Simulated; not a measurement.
## Electronic structure of NiI₂ in real space

```xyz
9
Lattice="3.8920 0.0000 0.0000 -1.9460 3.3706 0.0000 0.0000 0.0000 19.6340" Properties=species:S:1:pos:R:3 pbc="T T T"
I     1.9460    1.1235    1.6361
I     0.0000    2.2471    8.1809
I     0.0000    0.0000   14.7255
I     0.0000    0.0000    4.9085
I     1.9460    1.1235   11.4531
I     0.0000    2.2471   17.9979
Ni    0.0000    0.0000    0.0000
Ni    1.9460    1.1235    6.5446
Ni    0.0000    2.2471   13.0894
```

Space group R-3m; not relaxed (largest force 0.7 eV/Å); spin-polarised.

Level of theory: Kohn-Sham DFT of a periodic cell, HSE06, built-in PAW.

Core electrons are frozen (PAW), and the valence fields are smoothed inside the atomic spheres.

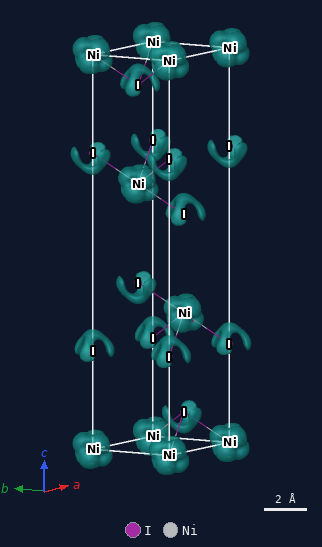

Figure 1. Isosurfaces of the spin density (up minus down) at +0.03 (teal) and −0.03 e/Å³ (pink), seen at an oblique angle. Sticks mark near contacts.

Question: Which atoms carry the moments, and with what signs?

Answer: The spin density sits on Ni: +1.6 μB (×3) in one cell of 9 atoms, with smaller moments on I (up to +0.15 μB): parallel moments, as they must be, since the calculation's own cell holds one magnetic site. The cell of the calculation (3 atoms) carries 2.0 μB of net spin moment.

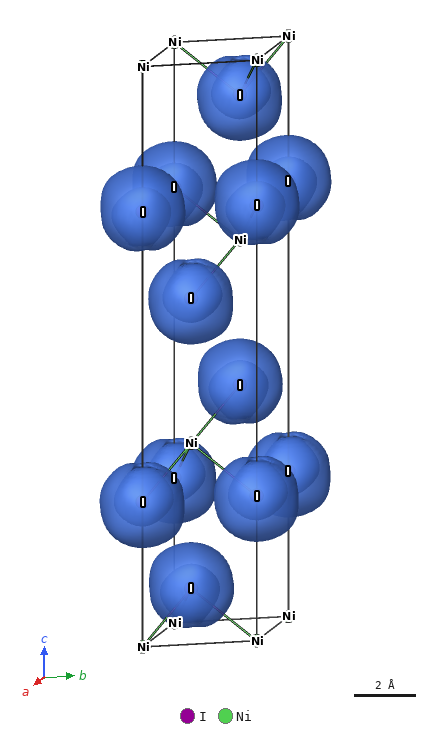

Figure 2. Isosurface of the ELF at 0.65 (blue), seen slightly off an axis. Only the valence region is drawn (cores and ρ < 0.01 e/Å³ removed). Sticks mark near contacts.

Question: Where are the electrons localised?

Answer: The ELF exceeds this value in six regions wrapped around I (the valence shell of each), counted in one cell of 9 atoms. Any copies at cell faces, edges or corners count once. Profiles from the grid: Ni–I (2.78 Å): the ELF peaks at about 0.75 in the valence shell of I, 1.3 Å from its nucleus, and is about 0.65 at the midpoint.

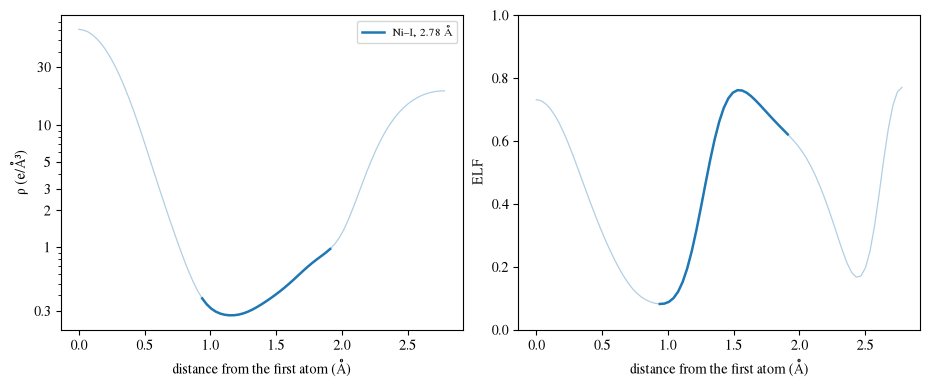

Figure 3. Valence electron density and ELF along straight lines between neighbouring atoms. Thin, pale parts lie inside the atomic spheres.

Question: What can be read from the curves?

Answer: Ni–I (2.78 Å): the density is about 0.34 e/Å³ at the midpoint, with its minimum of 0.28 e/Å³ about 1.1 Å from Ni; the ELF peaks at about 0.75 in the valence shell of I, 1.3 Å from its nucleus, and is about 0.65 at the midpoint.

Question: Does the calculation make it a metal, or give it a gap?

Answer: It is gapped, with a Kohn–Sham gap of 2.0 eV on the k-point mesh, an upper bound to the gap of this method.

Cost: the HSE06 band structure behind this (3 atoms in its input) needed 5.2 min of wall time on one NVIDIA H100 GPU, with 2 threads of AMD EPYC 7R13 (Zen 3). The host was shared with other jobs. The program was a development build.
